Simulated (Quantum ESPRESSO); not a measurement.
System: rutile-type SiO2, space group P4_2/mnm (No. 136), 6 atoms in the cell. The cell is scaled at fixed shape and fractional positions. At 7.88 Å³/atom, a = 4.205 Å, c = 2.675 Å (tetragonal axes). Quantum ESPRESSO; LDA, GBRV 1.5 LDA, no spin polarisation, no spin-orbit coupling, 6×6×10 k mesh, 612 eV cutoff.

At 7.88 Å³/atom the lowest conduction levels at the points plotted lie 5.40 eV (Γ), 6.94 eV (A), 7.12 eV (M) and 7.46 eV (X) above the valence top at Γ.

Q: How does each level move from 7.56 Å³/atom to 8.04 Å³/atom?

A: Γ falls by 1.11 eV, A falls by 0.77 eV, M falls by 0.73 eV and X falls by 0.80 eV. Straight lines against ln V have slopes of −17.9 eV at Γ, −12.4 eV at A, −11.8 eV at M and −12.9 eV at X. The lowest is the one at Γ, over the whole range, so among these points the gap stays direct.

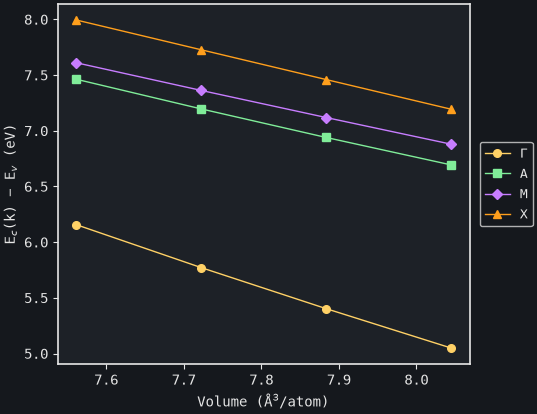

Lowest conduction level at each named k point, counted from the valence-band top at Γ.

| volume | Γ (eV) | A (eV) | M (eV) | X (eV) | pressure (GPa) |
| --- | --- | --- | --- | --- | --- |
| 7.56 Å³/atom | 6.16 | 7.46 | 7.61 | 7.99 | 6.1 |
| 7.72 Å³/atom | 5.77 | 7.20 | 7.36 | 7.73 | −1.2 |
| 7.88 Å³/atom | 5.40 | 6.94 | 7.12 | 7.46 | −7.7 |
| 8.04 Å³/atom | 5.05 | 6.69 | 6.88 | 7.19 | −13.5 |

LDA, GGA and most meta-GGA functionals understate gaps. The usual form of SiO2 is α-quartz.

Time and hardware: 4 timed runs behind this (LDA single point; inputs of 6 atoms) needed 22 s of wall time each, on 2 MPI ranks of Arm Neoverse V2. Launch command: `OMP_NUM_THREADS=1 mpirun -n 2 pw.x -nk 2 -in pw.in > pw.out`. The hosts were shared with other jobs. The version of Quantum ESPRESSO was 7.5.
